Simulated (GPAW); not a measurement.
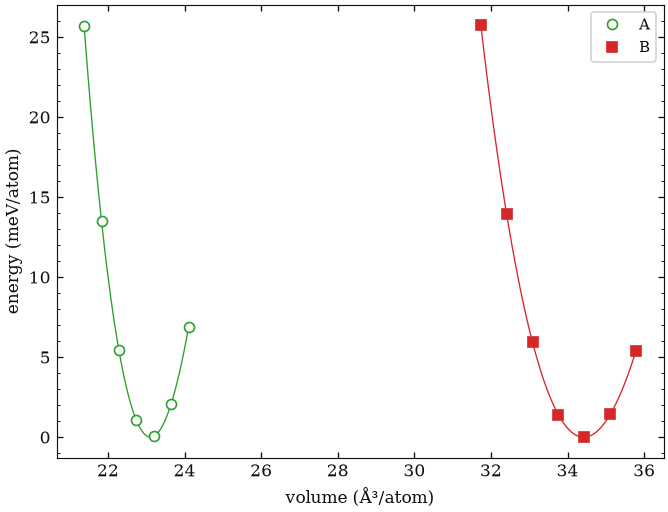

The figure compares two calculations of the energy against volume, each curve from its own zero. The first is for MgS, space group F-43m (No. 216).

The cell holds 2 atoms.

Computed with GPAW 26.7.0: PAW DFT in plane waves, on a grid or in atomic orbitals, no spin polarisation; energies at scaled volumes of the given cell, shape and fractions fixed, counted from the fit's minimum, third-order Birch-Murnaghan fit. Level: PBE.

k mesh 8×8×8; occupations Fermi–Dirac; smearing width 0.05 eV; potentials GPAW PAW data sets (gpaw data 1.2.1); wave cutoff 800 eV; program settings basis pw.

In the second, S is replaced by Te on all its sites, which gives MgTe in the same structure. The second calculation uses k mesh 7×7×7.

Question: Which of A and B is the second calculation, and what did the change do?

Answer: B. The equilibrium volume rises from 23.11 to 34.42 Å³/atom (+49 %) and the bulk modulus falls from 55.4 to 34.2 GPa (−38 %).

V0 and the bulk modulus come from third-order Birch–Murnaghan fits.

Timing: of two timed runs behind this (PBE equation of state; inputs of 2 atoms), the shorter took 2.6 min of wall time and the longer 2.8 min, on one thread of AMD EPYC 7R43 (Zen 3) or Intel Xeon Platinum 8259CL (Skylake/Cascade Lake). The hosts were shared, so the times are rough.
